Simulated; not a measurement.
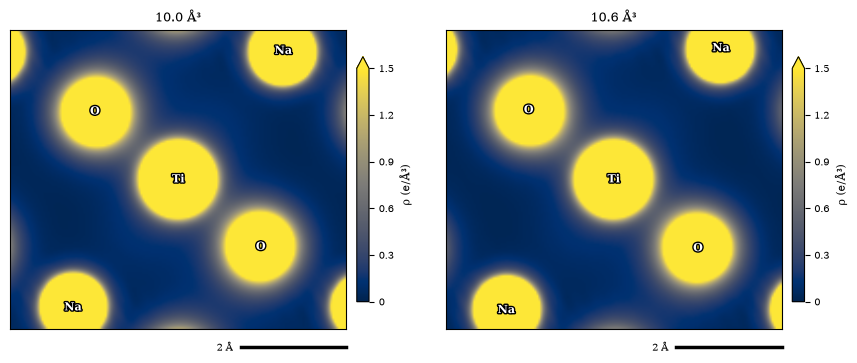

NaTiO₂. The valence charge density (pseudo) of cells scaled evenly to different volumes (given per atom above each panel), on the (101̄) plane of each (indices in the axes of the cell below), at one length scale and on one colour scale.

A structure from a database of computed crystals, not necessarily the ambient phase.

Theory: Kohn-Sham DFT of a periodic cell, LDA, built-in PAW.

In a PAW calculation such maps are meaningful between the atoms, not at the nuclei.

The largest cell:

```xyz
4
Lattice="3.0132 0.0000 0.0000 -1.5066 0.8698 5.3990 1.5066 -2.6095 0.0000" Properties=species:S:1:pos:R:3 pbc="T T T"
Ti    1.5066   -0.8698    2.6995
Na    0.0000    0.0000    0.0000
O     0.0000    0.0000    3.8257
O     3.0132   -1.7397    1.5733
```

| volume (Å³/atom) | Ti–O contact in the plane (Å) | ρ at its midpoint (e/Å³) | pressure (GPa) | 
| --- | --- | --- | --- |
| 9.98 | 2.030 | 0.582 | 0.6 | 
| 10.40 | 2.058 | ? | ? | 
| 10.61 | 2.072 | 0.531 | −9.7 | 

> Estimate the missing row, and compare with the calculation.

Over the known rows ln ρ falls by 2.18 per Å of Ti–O distance (the line through the two), which gives 0.547 e/Å³ at 2.058 Å; the calculation gives 0.545 e/Å³. For the pressure, a straight line in volume between the neighbouring rows gives −6.3 GPa; the calculation gives −6.7, lower because pressure rises ever faster on compression.

Timing: 3 timed runs behind this (LDA single point; inputs of 4 atoms) took 1.8 to 2.1 s of wall time each, on 2 threads of Intel Xeon 6975P-C (Granite Rapids). Launch command: `dft run input.yaml --threads 2 --pin off --max-ram 5632MiB --backend cpu --events-out ev --progress --plain --runs-dir out`. The hosts were shared with other jobs. The program was a development build.
